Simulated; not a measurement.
Start from this file.

```xyz
4
Lattice="3.8976 0.0000 0.0000 0.0000 3.8976 0.0000 0.0000 0.0000 3.8976" Properties=species:S:1:pos:R:3 pbc="T T T"
W     0.0000    0.0000    0.0000
W     0.0000    1.9488    1.9488
W     1.9488    0.0000    1.9488
W     1.9488    1.9488    0.0000
```

### Before looking at a picture, describe the arrangement of atoms.

The element is tungsten. The symmetry is that of Fm-3m (No. 225), on a face-centred cubic lattice. It belongs to the family called face-centred cubic (Cu type). The cell holds four atoms. The neighbours of W are twelve W in a cuboctahedral arrangement at 2.76 Å. The bonds build a three-dimensional framework.

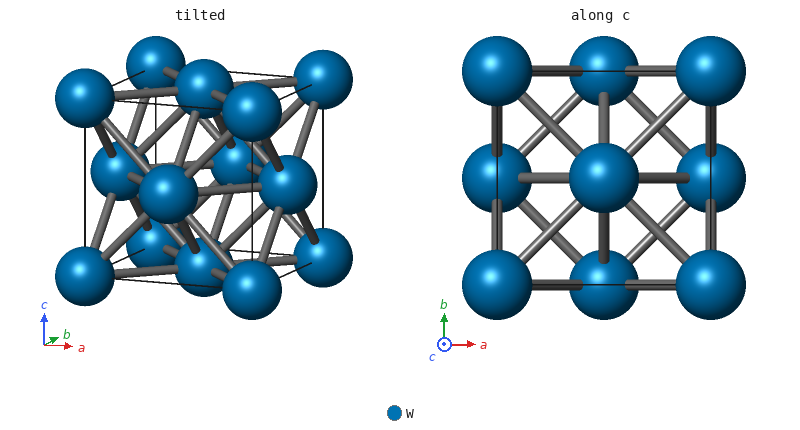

This ball-and-stick model is shown slightly off an axis and along the c axis. The conventional unit cell is drawn as a box.

Starting structure: a structure as deposited in the Crystallography Open Database. The cell was then strained or its atoms displaced on purpose. It was run through an electronic-structure code as a DFT input.

At this level of theory the run's own cell isn't at rest (compressed, at 26 GPa), so its distances can differ from those at equilibrium, the more so the softer the solid.

Timing: the PBEsol single point behind this took 5.6 s of wall time on one thread of Intel Xeon at 2.5 GHz (Skylake/Cascade Lake), with a peak memory of 0.34 GiB. Command: `dft run input.yaml --threads 1 --pin off --max-ram 2560MiB --backend cpu --events-out ev --progress --plain --runs-dir out`. The host was shared, so the time is rough. The program was a development build.
